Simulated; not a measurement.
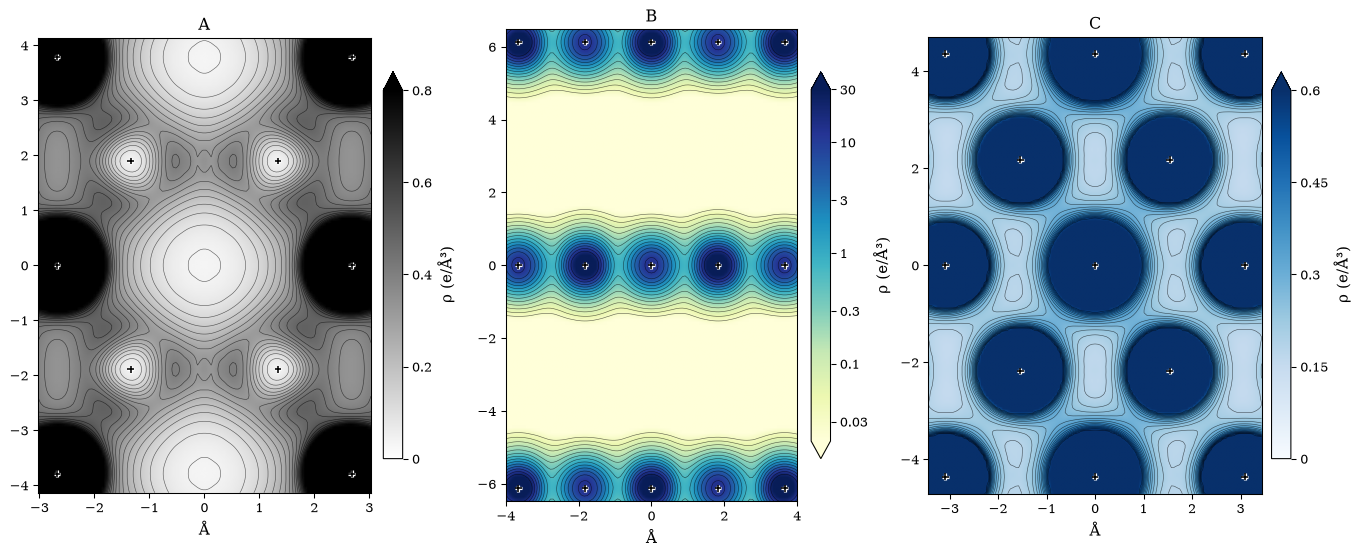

The valence electron density of 3 systems, each on a plane through atoms (crosses mark nuclei in the plane).

Computed with an electronic-structure code, Kohn-Sham DFT of a periodic cell, PBEsol, built-in PAW.

System 1: CoSi$_{2}$, the (011) plane of the conventional cell. Space group Fm-3m; computed pressure about −4 GPa in this cell; the program warned that a starting moment wasn't kept; spin-polarised, but the moments vanished.

System 2: CuF$_{2}$, the (101) plane of the conventional cell. Space group I4/mmm; a cell that goes back to a database of computed crystals (as listed there, or changed since), not necessarily the ambient phase.

```
Cu F
1.0
     3.65660    0.00000    0.00000
     0.00000    3.65660    0.00000
     0.00000    0.00000   11.69025
Cu F
2 4
Direct
  0.00000 0.00000 0.00000
  0.50000 0.50000 0.50000
  0.50000 0.00000 0.00000
  0.00000 0.50000 0.50000
  0.00000 0.50000 0.00000
  0.50000 0.00000 0.50000
```

System 3: Cu$_{3}$Sn, the (101) plane of the conventional cell. Space group Fm-3m; a cell that goes back to a database of computed crystals (as listed there, or changed since), not necessarily the ambient phase; computed pressure about −6 GPa in this cell.

```
CELL_PARAMETERS angstrom
6.16605 0.00000 0.00000
0.00000 6.16605 0.00000
0.00000 0.00000 6.16605
ATOMIC_POSITIONS crystal
Sn 0.00000 0.00000 0.00000
Sn 0.50000 0.50000 0.00000
Sn 0.50000 0.00000 0.50000
Sn 0.00000 0.50000 0.50000
Cu 0.25000 0.25000 0.25000
Cu 0.75000 0.75000 0.25000
Cu 0.75000 0.25000 0.75000
Cu 0.25000 0.75000 0.75000
Cu 0.75000 0.25000 0.25000
Cu 0.25000 0.75000 0.25000
Cu 0.25000 0.25000 0.75000
Cu 0.75000 0.75000 0.75000
Cu 0.50000 0.00000 0.00000
Cu 0.00000 0.50000 0.00000
Cu 0.00000 0.00000 0.50000
Cu 0.50000 0.50000 0.50000
```

Match each panel to its system.

Panel A is system 1, CoSi$_{2}$: the plane holds Co and Si. Co–Si (2.32 Å): ρ at the midpoint is about 0.49 e/Å³. Panel B is system 2, CuF$_{2}$: the plane holds Cu and F. Cu–F (1.83 Å): the density is about 0.78 e/Å³ at the midpoint. Panel C is system 3, Cu$_{3}$Sn: the plane holds Sn and Cu. Cu–Sn (2.67 Å): ρ is about 0.29 e/Å³ halfway.

Run times: 3 timed runs behind this (PBEsol single point; inputs of 3 to 4 atoms) took 3.3 to 10 s of wall time each, on one thread of Intel Xeon at 2.3 GHz. Launch command: `dft run input.yaml --threads 1 --pin off --max-ram 3584MiB --backend cpu --events-out ev --progress --plain --runs-dir out`. The hosts were shared, so the times are rough. The program was a development build.
